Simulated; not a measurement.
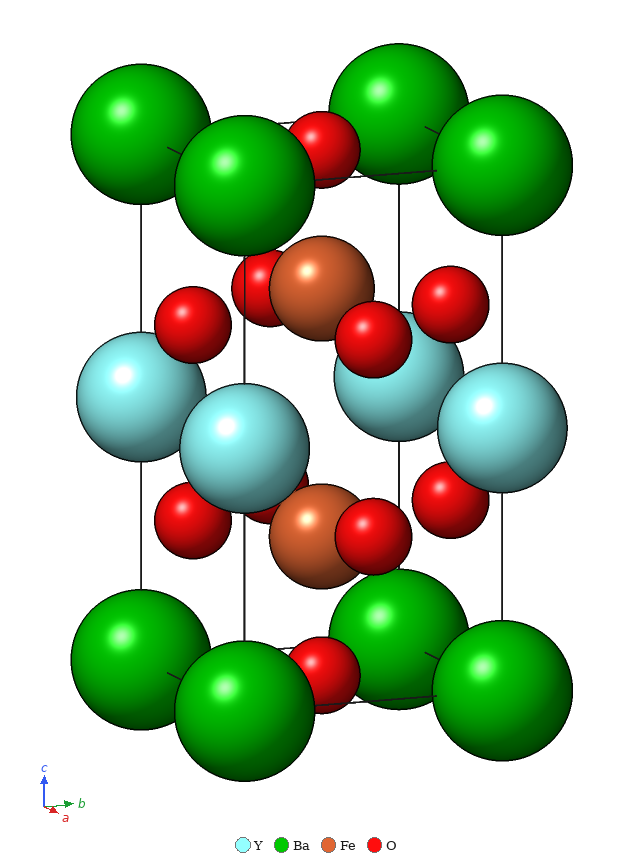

Drawn in the spheres-only manner and seen slightly off an axis. Lines trace the edges of the simulation cell.

```xyz
9
Lattice="3.9114 0.0000 0.0000 0.0000 3.8969 0.0000 0.0000 0.0000 7.5290" Properties=species:S:1:pos:R:3 pbc="T T T"
Y     0.0000    0.0000    3.7645
Ba    0.0000    0.0000    0.0000
Fe    1.9557    1.9484    1.9887
Fe    1.9557    1.9484    5.5403
O     1.9557    1.9484    0.0000
O     1.9557    0.0000    2.3641
O     1.9557    0.0000    5.1649
O     0.0000    1.9484    2.3528
O     0.0000    1.9484    5.1762
```

Computational set-up: DFT, PAW plane waves, PBE, plane waves up to 420 eV, the zone sampled with 5×5×3 points, Fermi-Dirac smearing of 0.1 eV, collinear spins. The state is antiferromagnetic.

State the Bader charges by element.

Answer. Ba +1.51 e; Y +2.17 e; Fe +1.38 e; O -1.30 to -1.26 e.

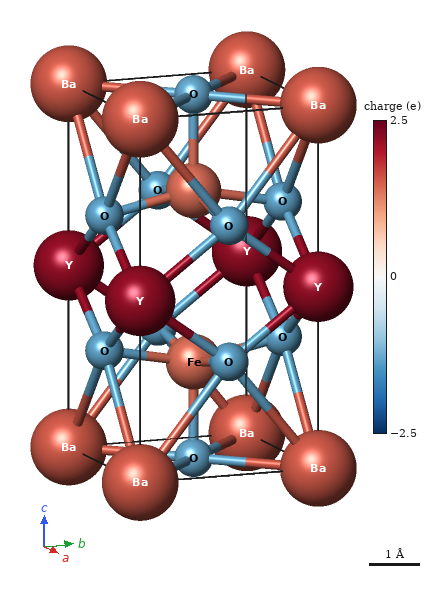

The atoms coloured by those charges.

The picture shows a structure as deposited in the Crystallography Open Database, scaled to 98.5 % of the listed volume; the geometry isn't optimised. It was run through an electronic-structure code as a DFT input.

The run behind this (9 atoms in its input) took 74 s on 2 threads (processor not recorded). The program was a development build.
